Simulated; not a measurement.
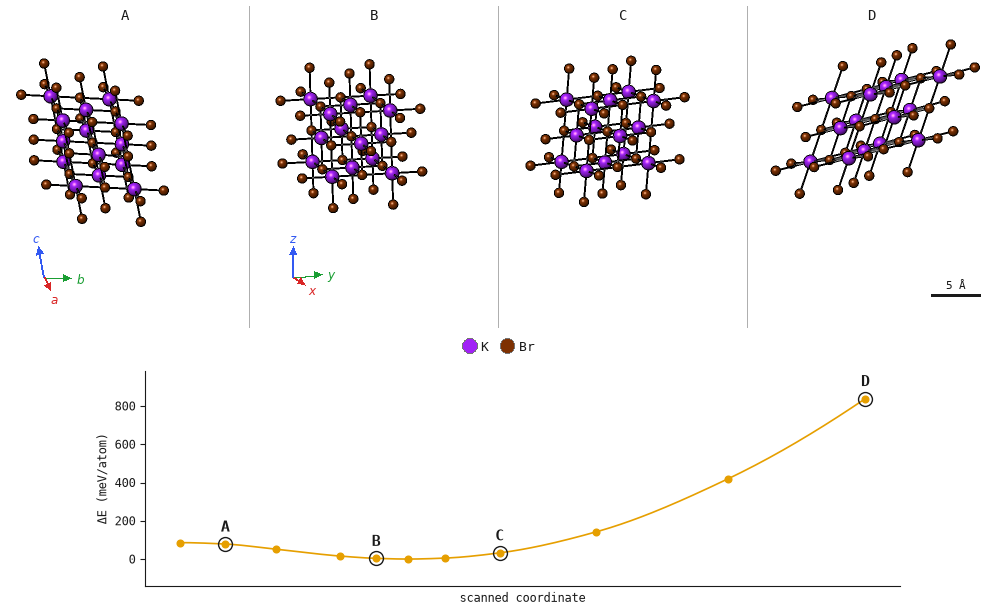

Frames of a one-coordinate scan of crystalline KBr (Fm-3m). x, y and z are the Cartesian axes of the input. A ball-and-stick model of the conventional cell (4 times the calculation's cell), seen slightly off an axis. Lengths and directions refer to the drawn axes.

All numbers below come from DFT PBEsol, scalar-relativistic, plane waves, PAW. (plane-wave cutoff 420 eV; k-point mesh 8 × 8 × 8; occupations gaussian; smearing width 0.05 eV; no spin polarisation). Energies (free energies at the smearing named) are counted from the cell as listed in its source, which wasn't relaxed.

> What is being scanned?

The ratio of the cell's length along [111] to its lengths across, counted as 1 for the reference, is changed at fixed volume (a trigonal path), with the atoms kept at their fractional coordinates. In the frames the relative ratio is 0.60 (A), 0.93 (B), 1.20 (C), 2.00 (D). Of the computed points the lowest is at the relative ratio 1.00, 0 meV/atom. At the ends of the scan the energy is 86 meV/atom (0.50) and 839 meV/atom (2.00). The distortion takes the space group from Fm-3m to R-3m, except for Pm-3m at 0.50. At the relative ratio 2.00 the cell of the drawing goes a 6.585 → 7.391 Å, b 6.585 → 7.391 Å, c 6.585 → 7.391 Å, α 90.0° → 60.0°, β 90.0° → 60.0°, γ 90.0° → 60.0°. The band gap on the mesh, 4.30 eV in the reference, closes at 2.00.

Run times: 11 of the runs behind this (PBEsol single point; inputs of 2 atoms) needed 1.6 to 3.8 s of wall time each (median 3 s), on one thread (processor not recorded). The program was a development build.
